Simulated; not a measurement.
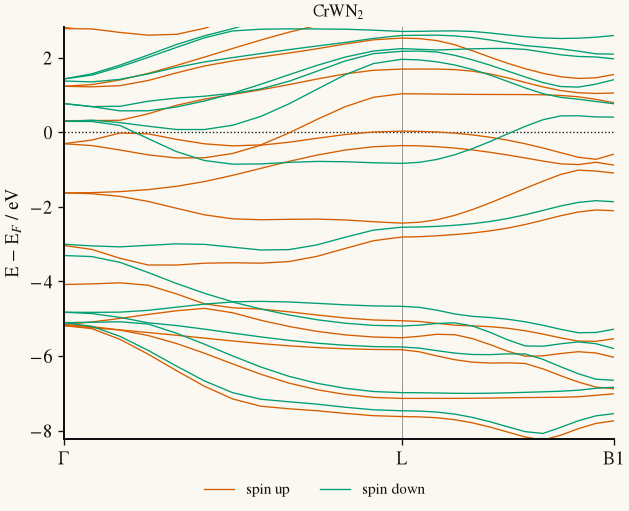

Band structure of CrWN2, space group R3m, 4 atoms in the primitive cell, strain xy of 0.02 (a = 2.914 Å, c = 15.989 Å (hexagonal axes)). Level of theory: PBEsol, all-electron LAPW, collinear spin, ferromagnetic start, no spin-orbit coupling, 11×11×11 k mesh, Fermi-Dirac smearing of 0.05 eV. Energies are counted from the Fermi level.

A metal: bands cross the Fermi level along this path. At B1 the nearest levels lie 0.59 eV below and 0.40 eV above the Fermi level.

The run ends ferromagnetic, with 2.42 μB a cell. Spin-orbit coupling is left out, which matters for W. The magnetic state is the one that this start led to; another may lie lower. The cell is at −16 GPa in this functional. The cell comes from a database of computed structures, and whether it is the stable form of this composition wasn't checked. Bands are joined in order of energy, so crossings between the computed points show as kinks or gaps. In reduced coordinates of the cell that was run, L is (0.5, 0, 0) and B1 is (0.5, 0.183, −0.183).

The PBEsol band structure behind this (4 atoms in its input) needed 4.9 min of wall time on 4 threads of Intel Xeon at 2.5 GHz (Skylake/Cascade Lake), with a peak memory of 1.4 GiB. The host was shared, and the program was a development build.
